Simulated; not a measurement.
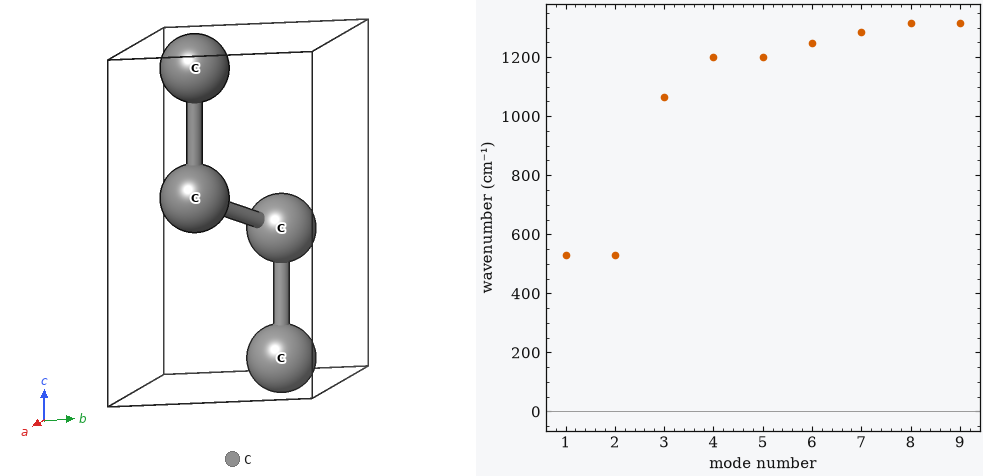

The figure shows the zone-centre optical phonon frequencies (the three acoustic modes are left out) for C, space group P6_3/mmc (No. 194). The conventional cell is drawn beside the plot.

The given structure:
```cif
data_structure
_symmetry_space_group_name_H-M 'P 1'
_symmetry_Int_Tables_number 1
_cell_length_a 2.4984
_cell_length_b 2.4984
_cell_length_c 4.1589
_cell_angle_alpha 90.000
_cell_angle_beta 90.000
_cell_angle_gamma 120.000
_cell_volume 22.48
loop_
_atom_site_label
_atom_site_type_symbol
_atom_site_fract_x
_atom_site_fract_y
_atom_site_fract_z
_atom_site_occupancy
C1 C 0.33333 0.66667 0.06279 1
C2 C 0.66667 0.33333 0.56279 1
C3 C 0.33333 0.66667 0.43721 1
C4 C 0.66667 0.33333 0.93721 1
```

Calculation: infrared-active and silent optical phonons at the zone centre of an insulator with atoms at rest in the given cell, intensity summed over the level, zero macroscopic field, imaginary frequencies are negative; PAW. Level: PBE, no spin polarisation.

wave cutoff 420 eV; k mesh 12×12×6; occupations fixed; pressure 7 GPa.

Question: Are there unstable modes?

Answer: No frequency is imaginary, so the structure is stable to these displacements (zone-boundary modes weren't tested here).

Question: Where does the highest mode lie?

Answer: The highest mode lies at 1314.6 cm⁻¹.

Question: List the optical modes with their degeneracies.

Answer: 528.5 (×2), 1065.1, 1201.7 (×2), 1249.2, 1285.5, 1314.6 (×2) cm⁻¹.

Caveats: response not fully shown to be converged on the k mesh.

Run time: the PBE phonon run behind this needed 22 s of wall time on one thread of AMD EPYC 9R45 (Zen 5), with a peak memory of 0.65 GiB. The command was `dft run input.yaml --threads 1 --pin off --max-ram 3072MiB --backend cpu --events-out ev --progress --plain --runs-dir out`. The host was shared, so the time is rough. The program was a development build.
